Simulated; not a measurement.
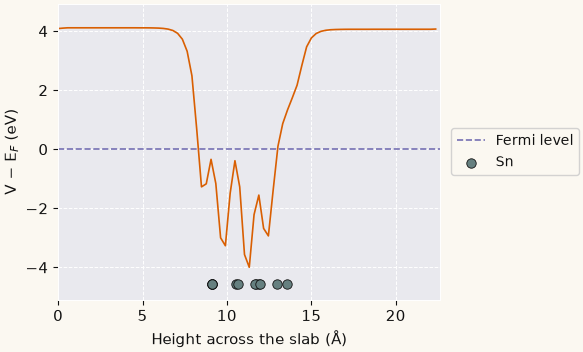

Plane-averaged electrostatic potential energy of an electron across the slab; circles at the bottom mark the heights of the atoms.

This input was run:

```
crystal:
  lattice:
    - [9.2964173513, 0.0, 0.0]
    - [0.0, 6.5735597498, 0.0]
    - [0.0, 0.0, 22.6482086756]
  atoms:
    - { symbol: Sn, position: [0.25, 0.0, 0.3532288188] }
    - { symbol: Sn, position: [0.75, 0.0, 0.3532288188] }
    - { symbol: Sn, position: [0.5, 0.25, 0.3532288188] }
    - { symbol: Sn, position: [0.0, 0.25, 0.3532288188] }
    - { symbol: Sn, position: [0.5552698972, 0.6471337724, 0.4160608589] }
    - { symbol: Sn, position: [-0.0629942337, 0.6356635313, 0.4208885233] }
    - { symbol: Sn, position: [0.7515514815, 0.5121165578, 0.5230129244] }
    - { symbol: Sn, position: [0.2432220098, 0.7572865083, 0.4666469353] }
    - { symbol: Sn, position: [0.9198641835, 0.091973658, 0.4741779676] }
    - { symbol: Sn, position: [0.4930795226, -0.2052690323, 0.5491158144] }
    - { symbol: Sn, position: [0.2602371357, 0.2601857078, 0.4644014917] }
    - { symbol: Sn, position: [0.5982044398, 0.1439834206, 0.4768022642] }
basis:
  ecutwfc: 420
kpoints:
  mp_grid: { grid: [2, 3, 1] }
hamiltonian:
  xc: pbe
  dispersion: d3bj
scf:
  occupations: { method: gaussian, width: 0.1 }
output:
  forces: true
  eigenvalues: true
  write_density: true
  volumetric_format: npy
efield:
  axis: 3
  dipole_correction: true
  ramp_width: 0.04
```

Launched with:
```bash
dft run input.yaml --threads 4 --pin off --max-ram 10240MiB --backend cpu --events-out ev --progress --plain --runs-dir out
```

**What is the work function?**

The work function is 4.06 eV on the top face and 4.11 eV on the bottom face. The two vacuum levels nearly agree, so the slab has next to no dipole along its normal.

**How thick are slab and vacuum?**

The outermost atoms are 4.4 Å apart, which leaves 18.2 Å of vacuum in a cell 22.6 Å high.

The atoms aren't at rest in this cell (largest force 0.9 eV/Å), so the relaxed material can differ.

Timing: the PBE+D3(BJ) single point behind this (12 atoms in its input) took 17 s of wall time on 4 threads of Intel Xeon 6975P-C (Granite Rapids), with a peak memory of 2.4 GiB. The host was shared with other jobs. The program was a development build.
